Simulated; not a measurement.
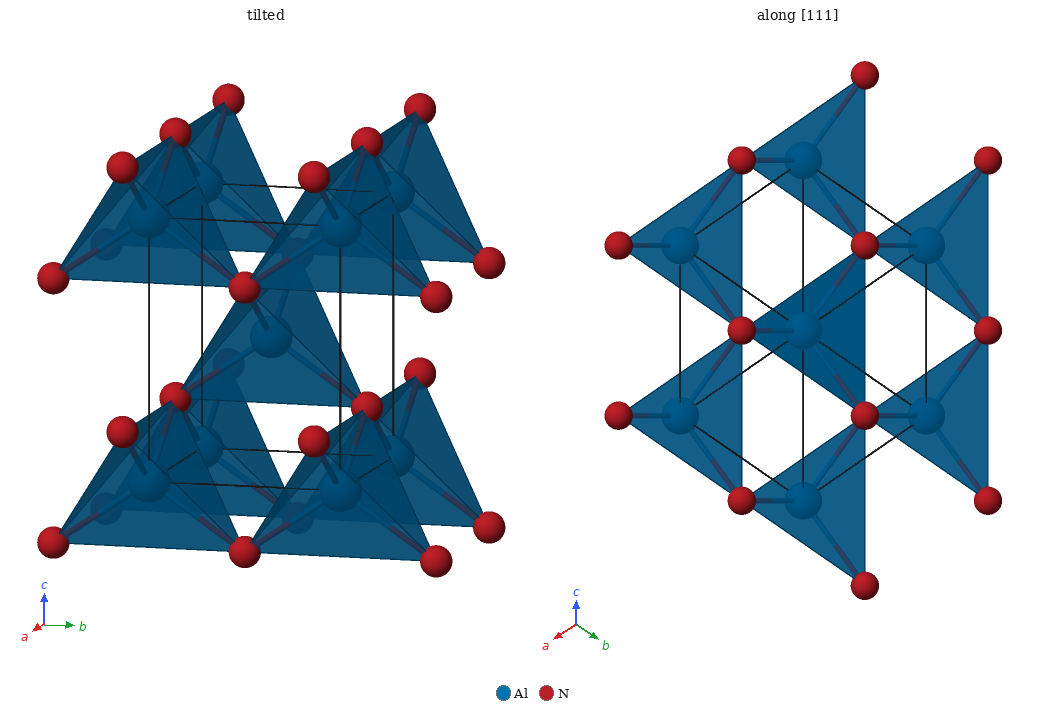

A polyhedral picture of a crystal structure, seen slightly off an axis and along [111]. The box is the conventional unit cell; atoms on or close to its faces, edges and corners are drawn wherever they repeat. Some neighbours outside the box are added.

- The compound is AlN.
- It is body-centred tetragonal, space group I-4m2 (No. 119).
- The cell has 4 atoms, namely 2 Al, 2 N.
- The polyhedra are AlN4 tetrahedra; they share corners.
- Around each Al lie four N in a tetrahedral arrangement. About every N there are four Al in a tetrahedral arrangement.
- The bonds build a three-dimensional framework.

Source of the structure: a structure listed in the Materials Project. The cell was then strained or its atoms displaced on purpose. A calculation with the program used it as input.

At this level of theory the run's own cell isn't at rest (stretched, at -8 GPa), so its distances can differ from those at equilibrium, the more so the softer the solid.

Run time: the PBE single point behind this (2 atoms in its input) took 1.1 s (wall time) on 2 threads of Intel Xeon Platinum 8488C (Sapphire Rapids), with a peak memory of 0.35 GiB. The host was shared, so the time is rough. The program was a development build.
